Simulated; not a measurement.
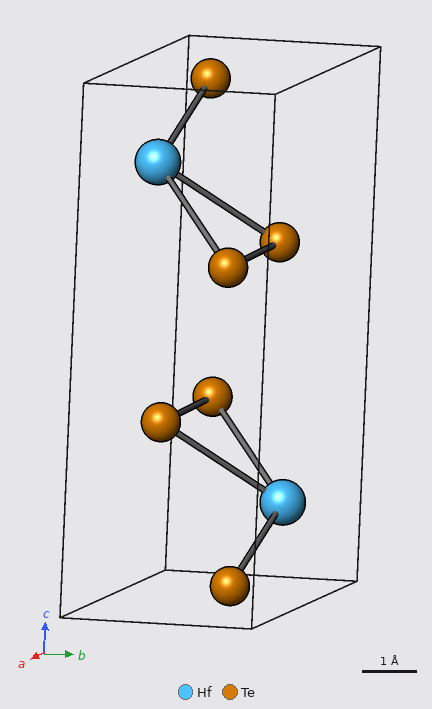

The structure above is drawn in ball-and-stick style and viewed slightly off an axis. The edges of the simulation cell are marked.

The calculation's input:
```yaml
crystal:
  lattice:
    - [5.8567960199, 0.0, 0.024013122]
    - [0.0, 3.8271547945, 0.0]
    - [-1.3559604157, 0.0, 9.9725394451]
  atoms:
    - { symbol: Hf, position: [0.2878385976, 0.75, 0.168040546] }
    - { symbol: Hf, position: [0.7121614024, 0.25, 0.831959454] }
    - { symbol: Te, position: [0.4283021176, 0.75, 0.6671809117] }
    - { symbol: Te, position: [0.5716978824, 0.25, 0.3328190883] }
    - { symbol: Te, position: [0.7630825448, 0.75, 0.0539028239] }
    - { symbol: Te, position: [0.2369174552, 0.25, 0.9460971761] }
    - { symbol: Te, position: [0.917479085, 0.75, 0.6632126852] }
    - { symbol: Te, position: [0.082520915, 0.25, 0.3367873148] }
basis:
  ecutwfc: 420
kpoints:
  mp_grid: { grid: [6, 10, 4] }
  band_path:
    path:
      - [0.0, 0.0, 0.0]
      - [0.0, 0.5, 0.0]
      - [0.0, 0.5, 0.5]
      - [0.0, 0.0, 0.5]
      - [0.0, 0.0, 0.0]
      - [-0.5, 0.0, 0.5]
      - [-0.5, 0.5, 0.5]
      - [0.0, 0.5, 0.0]
      - [-0.5, 0.5, 0.0]
      - [-0.5, 0.0, 0.0]
      - [0.0, 0.0, 0.0]
    npoints: 14
hamiltonian:
  xc: pbesol
scf:
  occupations: { method: gaussian, width: 0.1 }
  n_extra_bands: 20
output:
  forces: true
  stress: true
  eigenvalues: true
  populations: true
  dos: { projected: true, de: 0.02, nscf_kmesh: { grid: [9, 15, 6] } }
  bader: true
```
Run as:
```sh
dft run input.yaml --threads 2 --pin off --max-ram 5120MiB --backend cpu --events-out ev --progress --plain --runs-dir out
```

Electronic-structure method: DFT PBEsol, scalar-relativistic, plane waves, PAW. Parameters: plane waves up to 420 eV, a 6×10×4 grid in reciprocal space, Gaussian smearing of 0.1 eV, no spin polarisation.

Question: What does a Bader analysis give?

Answer: Hf +1.56 e; Te -0.73 to -0.41 e.

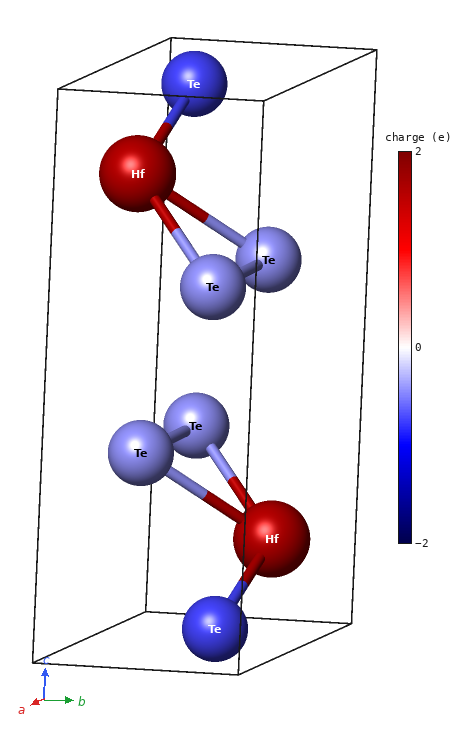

The atoms coloured by those charges.

Provenance: a structure listed in the Materials Project. Earlier steps of the study, as a rule a relaxation of our own, may have changed the cell and positions, so they can lie some per cent off the listed ones. The program was used for an electronic-structure calculation on it.

Time and hardware: the PBEsol single point behind this (8 atoms in its input) needed 4.6 min of wall time on 2 threads of Arm Neoverse V1, with a peak memory of 2.6 GiB. The host was shared, so the time is rough. The program was a development build.
